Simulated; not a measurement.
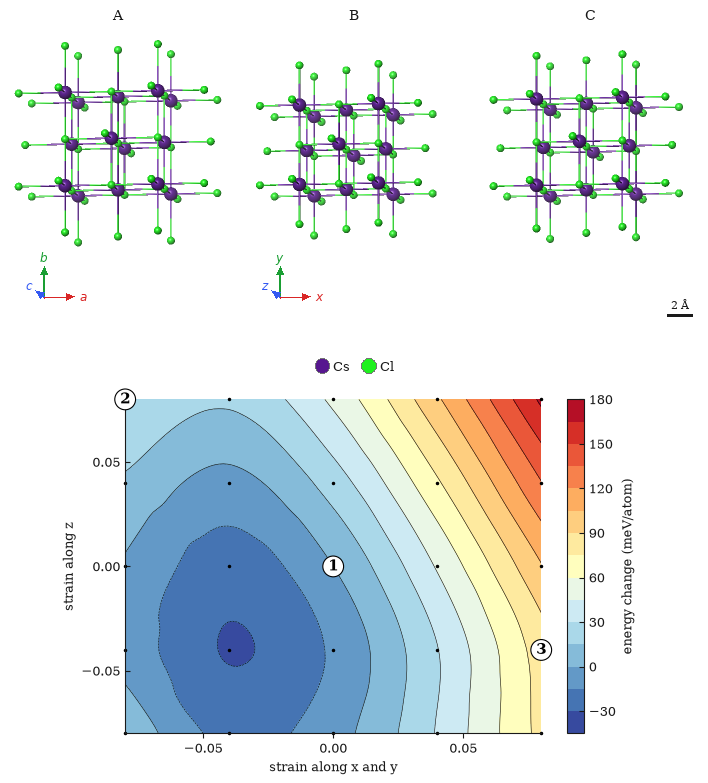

A scan of crystalline CsCl (Fm-3m): the cell is strained equally along x and y and separately along z, with the atoms kept at their fractional coordinates. x, y and z are the Cartesian axes of the input. The map is interpolated between the computed points (dots). The frames are shuffled; each belongs to one numbered point. Style: ball-and-stick. Shown: the conventional cell (4 times the calculation's cell), along the c axis, with a slight tilt. Lengths and directions refer to the drawn axes.

All numbers below come from DFT LDA, scalar-relativistic, plane waves, PAW. Settings: plane-wave cutoff 420 eV; k-point mesh 6 × 6 × 6; occupations gaussian; smearing width 0.05 eV; no spin polarisation. Energies (free energies at the smearing named) are counted from the cell as listed in its source, which wasn't relaxed.

**Which frame belongs to which numbered point?**

Point 1 is frame C, at (0.000, 0.000) and 0.0 meV/atom; 2 is frame B, at (−0.080, 0.080) and 31.3 meV/atom; 3 is frame A, at (0.080, −0.040) and 82.5 meV/atom. In pairs of (strain along x and y; strain along z): the lowest computed point lies at (−0.040, −0.040) (−30.9 meV/atom), the highest at (0.080, 0.080) (167.9 meV/atom). The valley is tilted: raising the in-plane strain is made harder by raising the strain along z. Over the ranges scanned the energy rises more along the first axis, the in-plane strain. The pressure runs from −2.7 GPa at (0.080, 0.080) to 3.4 GPa at (−0.080, −0.080).

Cost: 25 of the runs behind this (LDA single point; inputs of 2 atoms) needed 0.88 to 2.3 s of wall time each (median 1.6 s), on one thread of Arm Neoverse N1 (where recorded). Some hosts were shared with other jobs. The program was a development build.
